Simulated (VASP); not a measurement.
System: chalcopyrite-type GaCuSe2, space group I-42d (No. 122), 8 atoms in the primitive cell. The cell is scaled at fixed shape and fractional positions. At 21.78 Å³/atom, a = 5.607 Å, c = 11.084 Å (tetragonal axes). VASP 6.6.1; PBE with D3(BJ) dispersion, VASP PAW PBE potentials, release 64 (Se, Ga_d, Cu), no spin polarisation, no spin-orbit coupling, 6×6×6 k mesh, 520 eV cutoff.

At 1.4 GPa the lowest conduction levels at the points plotted lie 0.26 eV (Γ), 1.13 eV (X), 1.77 eV (Z) and 2.21 eV (N) above the valence top at Γ.

Question: How does each level move from −1.3 GPa to 2.5 GPa?

Answer: Γ rises by 0.27 eV, X rises by 0.16 eV, Z rises by 0.09 eV and N rises by 0.25 eV. Straight lines through the points have slopes of +69 at Γ, +42 at X, +23 at Z and +66 at N (meV per GPa). The lowest is the one at Γ, over the whole range, so among these points the gap stays direct.

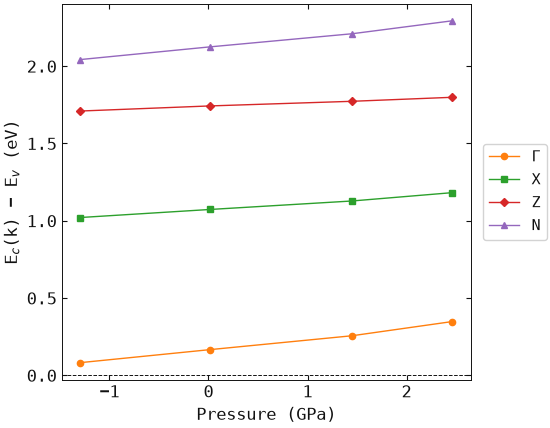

Lowest conduction level at each named k point, counted from the valence-band top at Γ. In reduced coordinates of the cell that was run, X is (0, 0, 0.5), Z is (0.5, 0.5, −0.5) and N is (0, 0.5, 0).

| pressure | Γ (eV) | X (eV) | Z (eV) | N (eV) | volume (Å³/atom) |
| --- | --- | --- | --- | --- | --- |
| −1.3 GPa | 0.08 | 1.02 | 1.71 | 2.04 | 22.21 |
| 0.0 GPa | 0.17 | 1.07 | 1.74 | 2.12 | 21.78 |
| 1.4 GPa | 0.26 | 1.13 | 1.77 | 2.21 | 21.34 |
| 2.5 GPa | 0.35 | 1.18 | 1.80 | 2.29 | 20.91 |

Spin-orbit coupling is left out, which matters for Se. LDA, GGA and most meta-GGA functionals understate gaps.

Cost: 4 timed runs behind this (PBE+D3(BJ) equation of state; inputs of 8 atoms) took 94 s to 2.6 min of wall time each, on 4 MPI ranks of AMD EPYC 9R14 (Zen 4). Launch command: `mpirun -np 4 vasp_std > vasp.out`. The hosts were shared with other jobs, which can slow a run.
